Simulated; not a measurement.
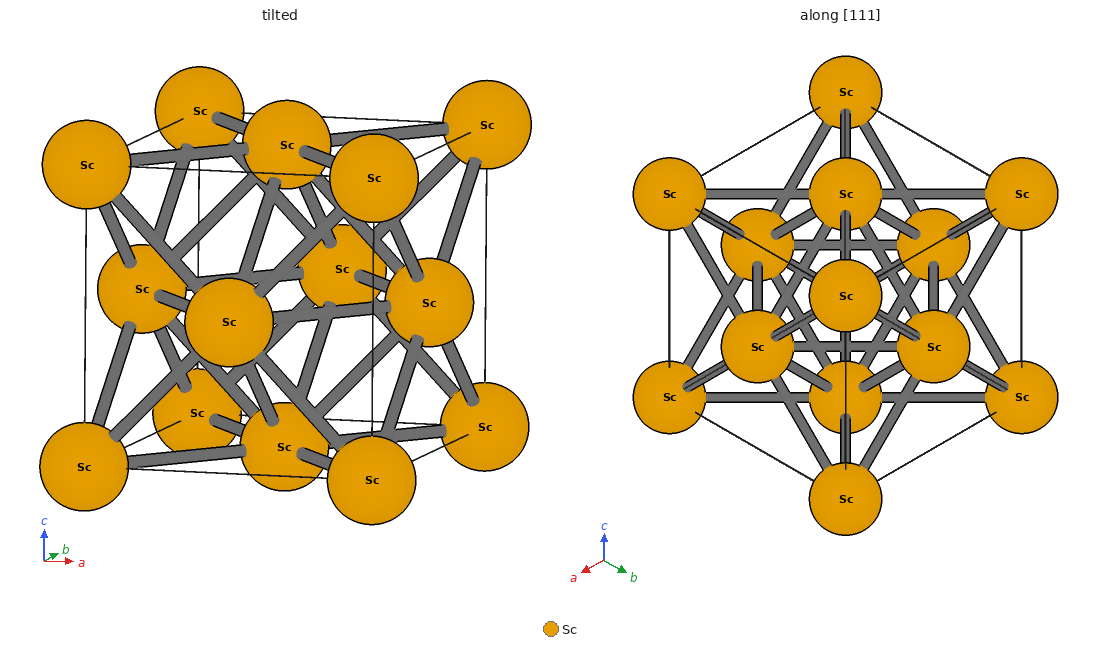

The image is a ball-and-stick drawing of a crystal, viewed slightly off an axis and along [111]. One drawn cell (a repeat of the simulation cell) is framed, with atoms on its boundary repeated. Cell: a = 4.514 Å, b = 4.514 Å, c = 4.511 Å, α = 88.76°, β = 88.76°, γ = 88.73°.

Characterise what is shown.

The element is scandium. Strictly the space group is R-3m (No. 166, within 0.01 Å). It is a distorted form of a face-centred cubic structure, space group Fm-3m (No. 225) within 0.25 Å: face-centred cubic (Cu type). The cell holds four atoms. Sc is linked to twelve Sc in a cuboctahedral arrangement at about 3.2 Å. The bonds build a three-dimensional framework.

Its origin is a structure as deposited in the Crystallography Open Database. It was relaxed with DFT PBEsol, scalar-relativistic, plane waves, PAW under a constraint or pressure on the cell, so some stress remains.

Run time: the PBEsol cell relaxation behind this took 24 s of wall time on one thread (processor not recorded). The program was a development build.
